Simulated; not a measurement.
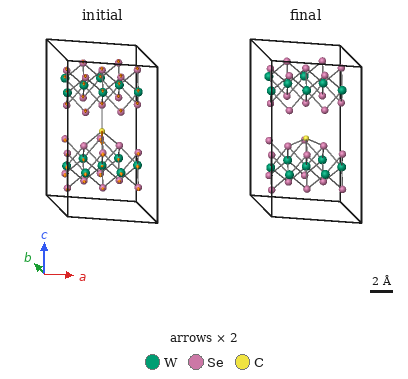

The structure of a defect cell of composition W14CSe28 before (left) and after (right) a relaxation, at one scale. The orange arrows give the displacements, magnified 2 times.

A ball-and-stick model of the cell of the calculation (origin shifted), seen slightly off an axis.

Case: C interstitial, charge +0, atoms relaxed at the host's cell.

Level of theory: DFT PBE, scalar-relativistic, plane waves, PAW. (plane-wave cutoff 420 eV; k-point mesh 2 × 2 × 2; occupations gaussian; smearing width 0.01 eV; no spin polarisation; atoms relaxed in a fixed cell; force threshold 0.025 eV/Å; at most 45 steps)

Question: What changed between the two?

Answer: The run was cut off at its time limit before it had confirmed the relaxation, so the last structure need not be the relaxed one. Over 8 geometry steps the energy falls by 1.015 eV per cell of the calculation. The largest force component goes from 0.59 to 0.11 eV/Å. The C atom moves most: 0.82 Å roughly along [0 1 −2]. By element the largest moves are C 0.82 Å, Se 0.26 Å, W 0.23 Å. The cell doesn't change. Near-neighbour distances that change, for instance: C–Se 2.556 → 3.484 Å, C–W 3.293 → 2.617 Å, C–Se 2.462 → 1.940 Å, C–Se 2.598 → 2.743 Å. Among the angles between lasting bonds that change: Se–C–Se 84.8° → 118.6°, W–Se–C 133.5° → 118.4°, W–Se–C 133.5° → 118.5°.

Timing: the PBE relaxation behind this (43 atoms in its input) was stopped at its time limit after 32 min of wall time on 4 threads of Arm Neoverse N1, with a peak memory of 7.6 GiB. Command: `dft run input.yaml --threads 4 --pin off --max-ram 10240MiB --backend cpu --events-out ev --progress --plain --runs-dir out`. The machine was shared with other jobs. The program was a development build.
